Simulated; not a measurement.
System: a (100) slab cut from SnSe (Fm-3m), unrelaxed, ended by SnSe planes, 8 atoms in the cell.

```xyz
8
Lattice="4.2041 0.0000 0.0000 0.0000 4.2041 0.0000 0.0000 0.0000 23.9183" Properties=species:S:1:pos:R:3 pbc="T T T"
Sn    2.1021    2.1021    7.5000
Se    0.0000    0.0000    7.5000
Sn    0.0000    0.0000   10.4728
Se    2.1021    2.1021   10.4728
Sn    2.1021    2.1021   13.4455
Se    0.0000    0.0000   13.4455
Sn    0.0000    0.0000   16.4183
Se    2.1021    2.1021   16.4183
```

DFT PBEsol, scalar-relativistic, plane waves, PAW, no spin polarisation, 6×6×1 k mesh, 420 eV cutoff, Gaussian smearing of 0.05 eV.

What does the potential across the slab give for the band edges against vacuum?

From the vacuum level at the right face the ionisation potential is 4.26 eV and the electron affinity 3.61 eV; the left face gives the same. The slab's gap, their difference before rounding, is 0.65 eV. The two vacuum levels agree, so the slab has no net dipole along its normal. The outermost atoms are 8.9 Å apart, which leaves 15.0 Å of vacuum in a cell 23.9 Å high.

The atoms aren't at rest in this cell (largest force 0.5 eV/Å), so the relaxed material can differ.

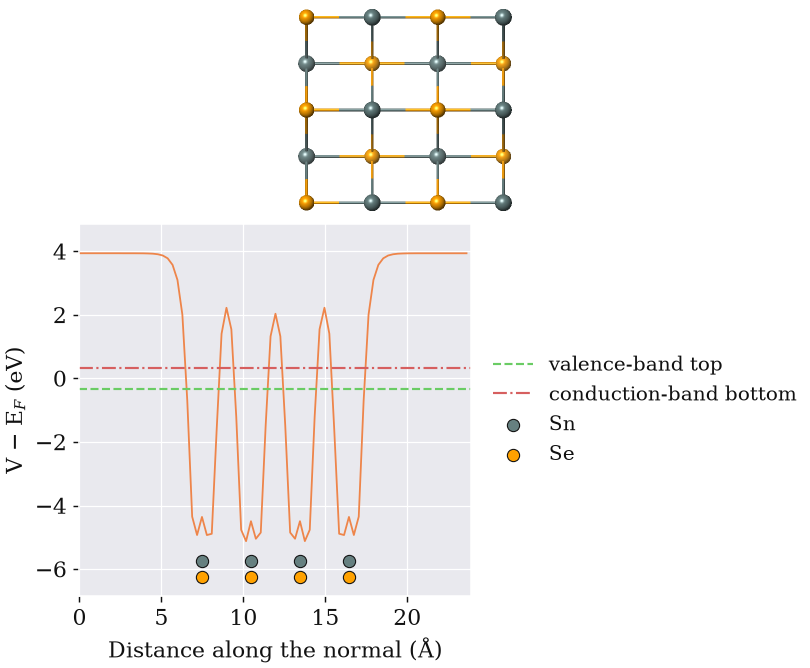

Plane-averaged electrostatic potential energy of an electron across the slab; circles at the bottom mark the heights of the atoms. The structure is drawn too.

Run time: a run of the PBEsol single point behind this (8 atoms in its input) needed 25 s of wall time on one thread of Intel Xeon Platinum 8488C (Sapphire Rapids), with a peak memory of 0.71 GiB. Launch command: `dft run input.yaml --threads 1 --pin off --max-ram 2560MiB --backend cpu --events-out ev --progress --plain --runs-dir out`. The host was shared, so the time is rough. The program was a development build.
